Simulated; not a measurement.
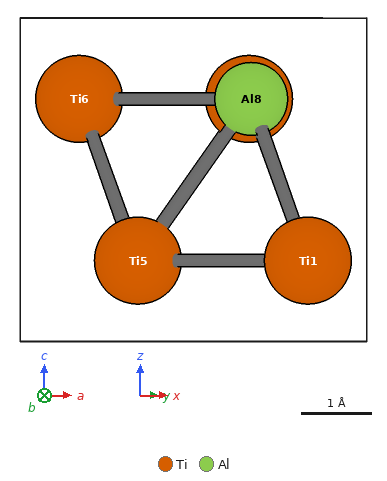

A scan of solid Ti$_{3}$Al (P6_3/mmc): the cell is strained along z alone, with the atoms kept at their fractional coordinates. x, y and z are the Cartesian axes of the input. The picture shows the reference cell. Style: ball-and-stick. Shown: the cell of the calculation, along the b axis.

Method: DFT PBE, scalar-relativistic, plane waves, PAW. (plane-wave cutoff 420 eV; k-point mesh 12 × 12 × 8; occupations gaussian; smearing width 0.15 eV; no spin polarisation). Energies (free energies at the smearing named) are counted from the relaxed crystal.

```
CELL_PARAMETERS angstrom
5.75534 0.00000 0.00000
-2.87767 4.98427 0.00000
0.00000 0.00000 4.65414
ATOMIC_POSITIONS crystal
Ti 0.83021 0.16979 0.25000
Ti 0.66042 0.83021 0.75000
Ti 0.83021 0.66042 0.25000
Ti 0.16979 0.83021 0.75000
Ti 0.33958 0.16979 0.25000
Ti 0.16979 0.33958 0.75000
Al 0.33333 0.66667 0.25000
Al 0.66667 0.33333 0.75000
```

Predict the energy profile (the strain: −0.0200, −0.0150, −0.0100, −0.0050, 0.0000, 0.0050, 0.0100, 0.0150, 0.0175, 0.0200).

Answer.
| strain | E − E(ref) (meV/atom) |
| --- | --- |
| −0.0200 | 5.07 |
| −0.0150 | 2.87 |
| −0.0100 | 1.29 |
| −0.0050 | 0.34 |
| 0.0000 | 0.00 |
| 0.0050 | 0.25 |
| 0.0100 | 1.09 |
| 0.0150 | 2.49 |
| 0.0175 | 3.40 |
| 0.0200 | 4.44 |

The lowest computed point lies at the strain 0.00 (0.00 meV/atom). At the ends of the scan the energy is 5.07 meV/atom (−0.02) and 4.44 meV/atom (0.02). The curvature at zero strain, (1/V) d²E/dε², is about 230 GPa; it is C₃₃ with clamped ions. The distortion keeps the space group P6_3/mmc. At the strain −0.02 the cell of the drawing goes c 4.654 → 4.561 Å.

Time and hardware: 10 of the runs behind this (PBE single point; inputs of 8 atoms) took 7.2 to 23 s of wall time each (median 10 s), on 2 threads of Intel Xeon at 2.7 GHz or virtual AMD Turin (Zen 5). Launch command: `dft run input.yaml --threads 2 --pin off --max-ram 5120MiB --backend cpu --events-out ev --progress --plain --runs-dir out`. The hosts were shared, and the program was a development build.
